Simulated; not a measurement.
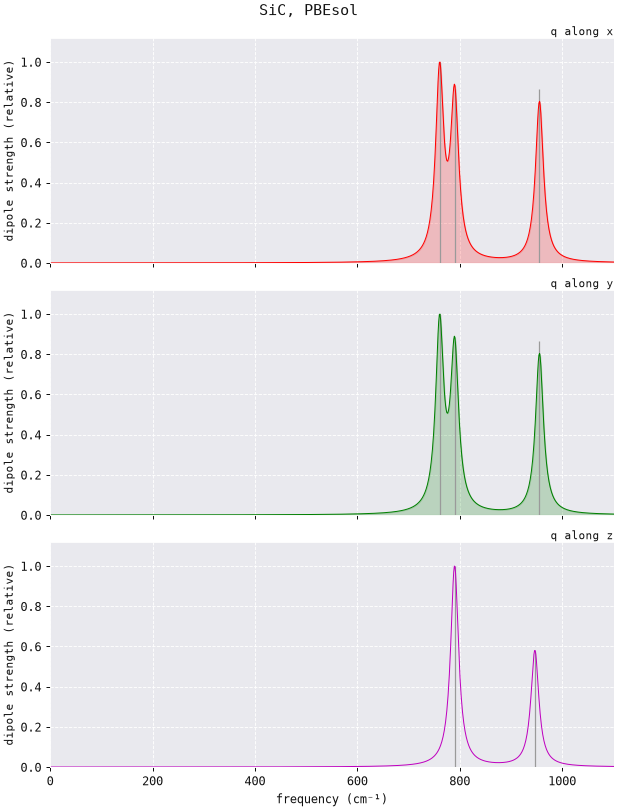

Caption: Polar optical modes, transverse and longitudinal, for each direction of approach to the zone centre for SiC, space group P6_3mc (No. 186). Lines are broadened by Lorentzians of 19 cm⁻¹ full width; each panel is scaled to its strongest line.

Along x the polar lines lie at 760.6, 789.9, 955.6 cm⁻¹; along y the polar lines lie at 760.6, 789.9, 955.6 cm⁻¹; along z the polar lines lie at 789.9, 946.7 cm⁻¹ (lines above 2 % of the strongest).

Calculation: optical phonons of an insulator on the approach to the zone centre along x, y and z with the field of polar modes, imaginary frequencies are negative; plane waves with PAW datasets. Level: PBEsol, no spin polarisation.

wave cutoff 420 eV; k mesh 12×12×6; occupations fixed; pressure 0 GPa.

Structure:
```
Si C
1.0
     3.07594    0.00000    0.00000
    -1.53797    2.66385    0.00000
     0.00000    0.00000    5.04776
Si C
2 2
Direct
  0.33333 0.66667 0.00459
  0.66667 0.33333 0.50459
  0.33333 0.66667 0.38041
  0.66667 0.33333 0.88041
```

The PBEsol phonon run behind this took 9.6 min of wall time on one thread of AMD EPYC 7R43 (Zen 3), with a peak memory of 1.6 GiB. The command was `dft run input.yaml --threads 1 --pin off --max-ram 4096MiB --backend cpu --events-out ev --progress --plain --runs-dir out`. The host was shared with other jobs. The program was a development build.
